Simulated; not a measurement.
Run report: TbNiSi2, single-point calculation (part 1 of 2)

- system: TbNiSi2 (Cmcm, 8 atoms in the cell)
- method: DFT, r2SCAN, PAW, plane waves, scalar-relativistic, no spin polarisation

The structure derives from an entry of the Crystallography Open Database. It belongs to a series of runs on one base structure; here: no spin polarisation. Figures and captions count atoms from 1; the log counts them from 0 in places.

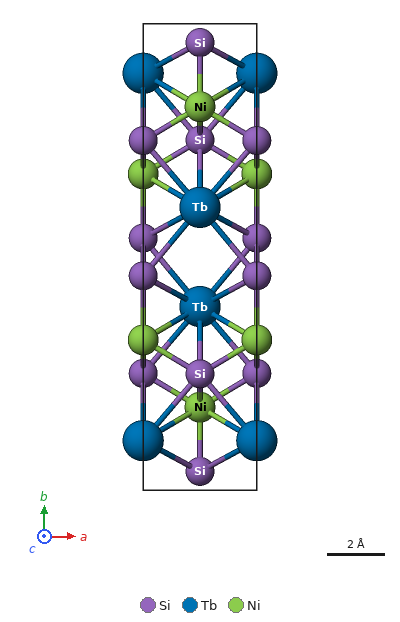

*The structure (ball-and-stick view of the cell 2 times as large as that of the calculation, set on its symmetry axes, along the c axis). An atom can appear more than once, as a periodic image.*

Input
```yaml
crystal:
  lattice:
    - [1.9979, -8.20205, 0.0]
    - [1.9979, 8.20205, 0.0]
    - [0.0, 0.0, 3.9636]
  atoms:
    - { symbol: Si, position: [0.2505, 0.7495, 0.75] }
    - { symbol: Si, position: [0.7495, 0.2505, 0.25] }
    - { symbol: Tb, position: [0.8937, 0.1063, 0.75] }
    - { symbol: Tb, position: [0.1063, 0.8937, 0.25] }
    - { symbol: Ni, position: [0.6779, 0.3221, 0.75] }
    - { symbol: Ni, position: [0.3221, 0.6779, 0.25] }
    - { symbol: Si, position: [0.5404, 0.4596, 0.75] }
    - { symbol: Si, position: [0.4596, 0.5404, 0.25] }
hamiltonian:
  xc: r2scan
  pseudopotentials: { kind: paw }
basis:
  ecutwfc: 500
kpoints:
  mp_grid: { grid: [3, 3, 3] }
scf:
  occupations: { method: fermi_dirac, width: 0.1 }
  lower_state_search: "off"
output:
  forces: true
  stress: true
  write_density: true
  write_potential: true
  elf: true
  volumetric_format: npy
```

Launched with:
```bash
dft run input.yaml --threads 2 --pin off --max-ram 5120MiB --backend cpu --events-out ev --progress --plain --runs-dir out
```

Log
```
basis.fft_grid_basis auto: the FFT boxes are laid along the combinations [[1, 1, 0], [0, 1, 0], [0, 0, 1]] of the cell's own vectors, 3.996, 8.442 and 3.964 Å long. The dense box has 30×64×30 points. Along the cell's own vectors, as sized, it would have 64×64×30, 2.13 times as many. [...]
band count auto-derived: 56, from the close of a first SCF at 54 (N_el = 90.0; filled up to band 45; 54 by the electrons, moments and atoms)
Engine: dft, x86_64-unknown-linux-gnu
Pseudopotentials: kind: paw
Pseudopotential: Si, paw, valence charge 4, recommended cutoff 500 eV (meta_gga), Si.paw
Pseudopotential: Tb, paw, valence charge 19, recommended cutoff 500 eV (meta_gga), Tb.paw
Pseudopotential: Ni, paw, valence charge 18, recommended cutoff 500 eV (meta_gga), Ni.paw
Functional definition: r2SCAN
  parameter k0 = 0.174
  parameter k1 = 0.065
  parameter a1 = 4.9479
  exchange = r2scan_x(k0 = k0, k1 = k1, a1 = a1)
  correlation = r2scan_c
Crystal: 8 atoms, lattice volume = 129.902 Å³
Basis set: ecut = 500 eV, 3289 PW (Γ), FFT grids on a1+a2, a2, a3, exchange–correlation on 120×256×120 points (64 copies of the dense FFT grid, shifted against one another)
Bands: 54, of which v1, the nominal top of the filled ones, is band 45 counted from 1 (44 counted from 0)
Symmetry: 8 space group operations
Space group: Cmcm (ITA 63), of the structure as read, at distance tolerance 5.1e-5 Å
k-points: 8 of 27
Non-local potential: Si, projectors of the file, l = 0: 2, l = 1: 2, l = 2: 2
Non-local potential: Tb, projectors of the file, l = 0: 3, l = 1: 2, l = 2: 2, l = 3: 3
Non-local potential: Ni, projectors of the file, l = 0: 3, l = 1: 2, l = 2: 3, l = 3: 1
PAW form: soft (Blöchl's): semilocal exchange-correlation on the pseudo side does not see the compensation charge
PAW frozen core: Si, regenerated for the run's functional (the file was generated under x = pbe(κ = 0.804, μ = 0.2195149727645171), c = pbe(β = 0.06672455060314922))
PAW frozen core: Tb, regenerated for the run's functional (the file was generated under x = pbe(κ = 0.804, μ = 0.2195149727645171), c = pbe(β = 0.06672455060314922))
PAW frozen core: Ni, regenerated for the run's functional (the file was generated under x = pbe(κ = 0.804, μ = 0.2195149727645171), c = pbe(β = 0.06672455060314922))
PAW one-centre angular grid: Si, 302 points (default); XC on 160 Gauss nodes
PAW one-centre angular grid: Tb, 2702 points (default); XC on 160 Gauss nodes
PAW one-centre angular grid: Ni, 590 points (default); XC on 160 Gauss nodes
Initial density: superposition of atomic densities (chi_scale 0.1, normalization cell, long waves kept (reshape's long-wave potential 0.01 eV rms))
Initial wavefunctions: pseudopotential atomic-orbital guess
Functional: x = r2scan, c = r2scan; τ floored in thin density (d = 2e-4 eV/Å³)
SCF iter   1: F=-34023.205321 eV  HF=-34157.091450 eV  |F-HF|=1.34e2  |Δ(HF+E_count)|=         —  Δρ=3.07e-1  dr2=1.30e2  dr2_τ=3.90e-1  ethr=3.10e-3  ⟨swp⟩=7.1  Hψ=1801  notcnv=0
preconditioner: auto → Kerker (q_TF=auto, 2.566 Å⁻¹)  [metal: Δε(μ)=0.002 eV  Ē_g=7.768 eV  σ=0.100 eV  W_gap=0.01  n_scr=44 (ndim 8)  ℏωp=27.3 eV  f_vac=0.000  D(μ)=53.11/eV (n_scr^D=1408)]
SCF iter   2: F=-32465.414330 eV  HF=-34302.657251 eV  |F-HF|=1.84e3  |Δ(HF+E_count)|=    1.46e2  Δρ=1.10e0  dr2=1.57e3  dr2_τ=4.06e0  ethr=3.10e-3  ⟨swp⟩=6.6  Hψ=2113  notcnv=0  recentre
SCF iter   3: F=-34137.083522 eV  HF=-34153.455530 eV  |F-HF|=1.64e1  |Δ(HF+E_count)|=    1.49e2  Δρ=1.15e-1  dr2=1.61e1  dr2_τ=1.81e-1  ethr=3.10e-3  ⟨swp⟩=6.9  Hψ=1573  notcnv=0
SCF iter   4: F=-34148.212386 eV  HF=-34152.393832 eV  |F-HF|=4.18e0  |Δ(HF+E_count)|=    1.06e0  Δρ=5.43e-2  dr2=5.26e0  dr2_τ=2.47e-2  ethr=3.10e-3  ⟨swp⟩=2.4  Hψ=773  notcnv=0
SCF iter   5: F=-34138.780986 eV  HF=-34153.801678 eV  |F-HF|=1.50e1  |Δ(HF+E_count)|=    1.41e0  Δρ=1.14e-1  dr2=6.60e0  dr2_τ=3.43e-2  ethr=3.10e-3  ⟨swp⟩=2.9  Hψ=568  notcnv=0  recentre
SCF iter   6: F=-34151.345032 eV  HF=-34152.143536 eV  |F-HF|=7.99e-1  |Δ(HF+E_count)|=    1.66e0  Δρ=3.81e-2  dr2=1.47e0  dr2_τ=1.53e-2  ethr=3.10e-3  ⟨swp⟩=2.6  Hψ=508  notcnv=0
SCF iter   7: F=-34152.584145 eV  HF=-34153.411711 eV  |F-HF|=8.28e-1  |Δ(HF+E_count)|=    1.27e0  Δρ=4.06e-2  dr2=1.95e0  dr2_τ=4.46e-3  ethr=1.63e-3  ⟨swp⟩=4.1  Hψ=765  notcnv=0  defer=1
SCF iter   8: F=-34154.150444 eV  HF=-34154.696319 eV  |F-HF|=5.46e-1  |Δ(HF+E_count)|=    1.28e0  Δρ=3.80e-2  dr2=1.16e0  dr2_τ=8.05e-3  ethr=1.63e-3  ⟨swp⟩=3.2  Hψ=671  notcnv=0
SCF iter   9: F=-34153.293521 eV  HF=-34155.244014 eV  |F-HF|=1.95e0  |Δ(HF+E_count)|=   5.48e-1  Δρ=4.30e-2  dr2=2.11e0  dr2_τ=9.39e-3  ethr=1.29e-3  ⟨swp⟩=3.2  Hψ=669  notcnv=0
SCF iter  10: F=-34153.865177 eV  HF=-34155.182820 eV  |F-HF|=1.32e0  |Δ(HF+E_count)|=   6.12e-2  Δρ=3.14e-2  dr2=1.26e0  dr2_τ=1.25e-3  ethr=1.29e-3  ⟨swp⟩=2.9  Hψ=669  notcnv=0
SCF iter  11: F=-34154.942453 eV  HF=-34155.122975 eV  |F-HF|=1.81e-1  |Δ(HF+E_count)|=   5.98e-2  Δρ=1.11e-2  dr2=1.52e-1  dr2_τ=2.52e-4  ethr=1.29e-3  ⟨swp⟩=2.2  Hψ=541  notcnv=0
SCF iter  12: F=-34155.083169 eV  HF=-34155.107180 eV  |F-HF|=2.40e-2  |Δ(HF+E_count)|=   1.58e-2  Δρ=5.59e-3  dr2=2.69e-2  dr2_τ=1.65e-4  ethr=1.69e-4  ⟨swp⟩=2.4  Hψ=719  notcnv=0
SCF iter  13: F=-34155.101631 eV  HF=-34155.104805 eV  |F-HF|=3.17e-3  |Δ(HF+E_count)|=   2.38e-3  Δρ=2.12e-3  dr2=4.53e-3  dr2_τ=3.72e-5  ethr=2.99e-5  ⟨swp⟩=2.2  Hψ=763  notcnv=0
SCF iter  14: F=-34155.092037 eV  HF=-34155.107650 eV  |F-HF|=1.56e-2  |Δ(HF+E_count)|=   2.85e-3  Δρ=3.43e-3  dr2=1.43e-2  dr2_τ=1.83e-5  ethr=5.03e-6  ⟨swp⟩=2.4  Hψ=742  notcnv=0
SCF iter  15: F=-34155.105273 eV  HF=-34155.106645 eV  |F-HF|=1.37e-3  |Δ(HF+E_count)|=   1.00e-3  Δρ=1.08e-3  dr2=1.48e-3  dr2_τ=1.80e-5  ethr=5.03e-6  ⟨swp⟩=2.0  Hψ=576  notcnv=0
SCF iter  16: F=-34155.106218 eV  HF=-34155.106656 eV  |F-HF|=4.39e-4  |Δ(HF+E_count)|=   1.10e-5  Δρ=5.87e-4  dr2=4.02e-4  dr2_τ=1.87e-6  ethr=1.64e-6  ⟨swp⟩=2.4  Hψ=650  notcnv=0
SCF iter  17: F=-34155.106511 eV  HF=-34155.106633 eV  |F-HF|=1.22e-4  |Δ(HF+E_count)|=   2.30e-5  Δρ=2.89e-4  dr2=1.12e-4  dr2_τ=1.77e-7  ethr=4.46e-7  ⟨swp⟩=2.5  Hψ=756  notcnv=0
SCF iter  18: F=-34155.106410 eV  HF=-34155.106606 eV  |F-HF|=1.96e-4  |Δ(HF+E_count)|=   2.74e-5  Δρ=3.77e-4  dr2=1.76e-4  dr2_τ=2.00e-7  ethr=1.24e-7  ⟨swp⟩=2.1  Hψ=648  notcnv=0
SCF iter  19: F=-34155.106589 eV  HF=-34155.106600 eV  |F-HF|=1.11e-5  |Δ(HF+E_count)|=   6.01e-6  Δρ=9.24e-5  dr2=1.07e-5  dr2_τ=1.10e-7  ethr=1.24e-7  ⟨swp⟩=1.1  Hψ=466  notcnv=0
SCF iter  20: F=-34155.106601 eV  HF=-34155.106602 eV  |F-HF|=7.13e-7  |Δ(HF+E_count)|=   1.80e-6  Δρ=2.29e-5  dr2=6.58e-7  dr2_τ=3.72e-9  ethr=1.19e-8  ⟨swp⟩=1.5  Hψ=508  notcnv=0
SCF iter  21: F=-34155.106602 eV  HF=-34155.106602 eV  |F-HF|=5.05e-8  |Δ(HF+E_count)|=   1.96e-8  Δρ=7.09e-6  dr2=5.88e-8  dr2_τ=4.40e-10  ethr=1.11e-10  ⟨swp⟩=9.0  Hψ=2673  notcnv=0
SCF 1, on 54 bands, converged in 21 iterations: F = -34155.106602 eV; the run's SCF on all bands comes behind
  greatest PAW one-centre occupation: 1.001 electrons in one spin orbital (limit 2), on the Ni atom at site 5 (counted from 0), in its partial waves of l = 1
The result of the SCF on 54 bands, without a stress, told ahead of the SCF on all bands, whose result is the run's:
SCF converged after 21 iterations
Free energy (F): -34155.106602 eV
Harris-Foulkes:  -34155.106602 eV  (|F-HF|=5.05e-8)
Internal energy: -34154.890067 eV  (E = F + TS)
E sigma→0 (E₀):  -34154.998334 eV
Entropy (-TS):   -0.216535 eV (-27.067 meV/atom)
Fermi energy:    13.371650 eV
--- Per-component energies (eV) ---
  E_band       = -628.419733
  E_kinetic    = 1449.444897
  E_local      = -15599.810134  (includes V_loc(G=0)·N_el)
  E_nonlocal   = 2711.368125
  E_hartree    = 6673.980830
  E_xc         = -731.578879
  E_vxc        = -897.093122  (∫ρ·V_xc dr)
  E_paw        = -18836.139941  (= ΣΔE_a)
  E_vpaw       = -1692.167923  (= ΣTr[D̂ρ^β])
  E_aug_tail   = 0.000504  (compensation charges beyond the density's cutoff)
  E_vtau       = 51.894100  (kinetic-family band-sum trace: ∫τ·v_τ [+ j·A + Jᵃ·Aᵃ] dr)
  E_ewald      = -9822.087252
  E_core_change = -0.068217  (= ΣΔE_core)
  E_smearing   = -0.216535  (= −TS)
  E_closure    = 0.000000  (closes the sum)
  Σ components = -34155.106602   (vs F -34155.106602, Δ=0.00e0)
--- Forces (eV/Å), atoms counted from 1 ---
  atom   1  Si     0.00000000     0.15666336     0.00000000
  atom   2  Si     0.00000000    -0.15666336     0.00000000
  atom   3  Tb     0.00000000    -0.01208892    -0.00000000
  atom   4  Tb     0.00000000     0.01208892     0.00000000
  atom   5  Ni     0.00000000    -0.23394397     0.00000000
  atom   6  Ni     0.00000000     0.23394397     0.00000000
  atom   7  Si     0.00000000     0.19084302     0.00000000
  atom   8  Si     0.00000000    -0.19084302    -0.00000000
  max |Σ_I F_I| component: 2.78e-17 eV/Å
--- Band table (eV; the first three rows and the last of 8) ---
  k-point 0: bands = ["-93.6773", "-93.6773", "-52.6089", "-52.6081", "-52.5957", "-52.5951", "-52.5867", "-52.5862", "-31.6502", "-31.6442", "-8.3149", "-8.2224", "-8.1920", "-8.1443", "-8.1122", "-8.0908", "1.4369", "3.0669", "6.1175", "7.9002", "8.8044", "8.8186", "8.9327", "9.8183", "10.4520", "10.6397", "10.7955", "10.8653", "10.9279", "11.1954", "11.2963", "11.4645", "11.7154", "11.7356", "12.0661", "12.3468", "12.4413", "12.4773", "12.5619", "12.5924", "12.6504", "12.6892", "12.8001", "13.0878", "13.6165", "13.6638", "13.7025", "13.7891", "14.0142", "14.1909", "14.3126", "14.6403", "15.3753", "16.3540"]
  k-point 1: bands = ["-93.6773", "-93.6773", "-52.6087", "-52.6083", "-52.5955", "-52.5953", "-52.5869", "-52.5866", "-31.6435", "-31.6405", "-8.3786", "-8.3684", "-8.2366", "-8.1542", "-8.0907", "-8.0800", "2.5448", "3.9523", "5.3254", "6.3518", "7.9224", "9.2691", "9.5755", "9.8879", "10.2001", "10.2462", "10.3636", "10.7941", "10.8467", "11.1983", "11.2065", "11.3136", "11.4816", "11.6728", "11.9311", "12.0838", "12.2201", "12.3983", "12.5646", "12.5675", "12.6340", "12.7973", "12.8871", "13.1944", "13.6685", "13.6921", "13.7141", "13.7280", "13.9032", "14.4200", "14.5901", "14.7436", "15.2475", "15.3658"]
  k-point 2: bands = ["-93.6773", "-93.6773", "-52.6087", "-52.6083", "-52.5957", "-52.5955", "-52.5866", "-52.5863", "-31.6453", "-31.6396", "-8.2882", "-8.2664", "-8.2407", "-8.2061", "-8.1787", "-8.1318", "2.5525", "3.3082", "5.2961", "7.3635", "8.9174", "9.2625", "9.5280", "9.9349", "10.0913", "10.2145", "10.4594", "10.4710", "10.9158", "11.0715", "11.2870", "11.3896", "11.4864", "11.5527", "11.6388", "12.0906", "12.0990", "12.5169", "12.5949", "12.6291", "12.6366", "12.7249", "12.9039", "13.2491", "13.2493", "13.5475", "13.7036", "13.7874", "14.2166", "14.2405", "14.3763", "14.3999", "14.7037", "15.4483"]
```

The run behind this (8 atoms in its input) took 11 s of wall time on 2 threads of Intel Xeon 6975P-C (Granite Rapids), with a peak memory of 0.72 GiB. The host was shared with other jobs. The program was a development build.
